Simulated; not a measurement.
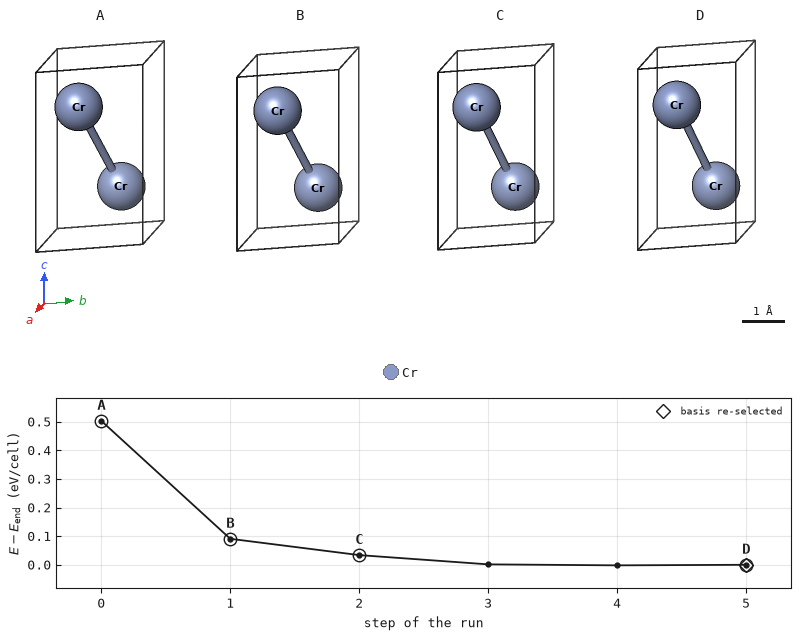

Frames of a relaxation of a crystal of Cr (set up in P6_3/mmc) (coarse preliminary run), marked on the history of the run. The picture is a ball-and-stick view of the cell of the calculation, seen slightly off an axis.

These are results of an electronic-structure code, DFT PBE, scalar-relativistic, plane waves, PAW, not measurements. Settings: plane-wave cutoff 420 eV; k-point mesh 9 × 9 × 4; occupations gaussian; smearing width 0.1 eV; collinear spin; cell and atoms relaxed; force threshold 0.05 eV/Å; at most 80 steps.

What happens along the run?

Answer. Over 4 accepted moves (5 points after the start) the energy falls by 0.503 eV per cell of the calculation. All forces vanish by symmetry, so only the cell relaxes. Pressure: −25.73 GPa at the start and 0.05 GPa at the end. At 1 point the geometry stayed and the basis and grid were re-selected for the new cell (energy shift of 2.0 meV per cell of the calculation at most each time). No atom moves by more than 0.005 Å relative to the cell. The drawn cell changes as follows: a = b 2.714 → 2.488 Å (−8.3 %), c 4.410 → 4.441 Å (+0.7 %); the volume changes by −15.4 %. Some distances before and after: Cr–Cr 2.714 → 2.488 Å, Cr–Cr 2.705 → 2.645 Å. The space group stays P6_3/mmc (No. 194). The program noted that the starting moments weren't kept. Energy changes below include the shifts from bases selected anew. From step 0 to 1: volume −12.5 %, energy −0.412 eV per cell of the calculation. From step 1 to 2: volume −7.6 %, energy −57.0 meV per cell of the calculation. From step 2 to 5: volume +4.6 %, energy −33.9 meV per cell of the calculation.

| step | E − E(0), meV/atom | pressure, GPa | volume, Å³/atom | note |
| --- | --- | --- | --- | --- |
| 0 | 0.00 | -25.73 | 14.066 |  |
| 1 | -206.06 | -7.48 | 12.309 |  |
| 2 | -234.56 | 11.46 | 11.377 |  |
| 3 | -250.74 | 0.64 | 11.861 |  |
| 4 | -252.47 | -0.01 | 11.904 |  |
| 5 | -251.48 | 0.05 | 11.904 | same geometry, new basis |

Time and hardware: the PBE cell relaxation behind this (2 atoms in its input) took 18 s of wall time on one thread of Arm Neoverse V1. The command was `dft run input.yaml --threads 1 --pin off --max-ram 2560MiB --backend cpu --events-out ev --progress --plain --runs-dir out`. The host was shared, so the time is rough. The program was a development build.
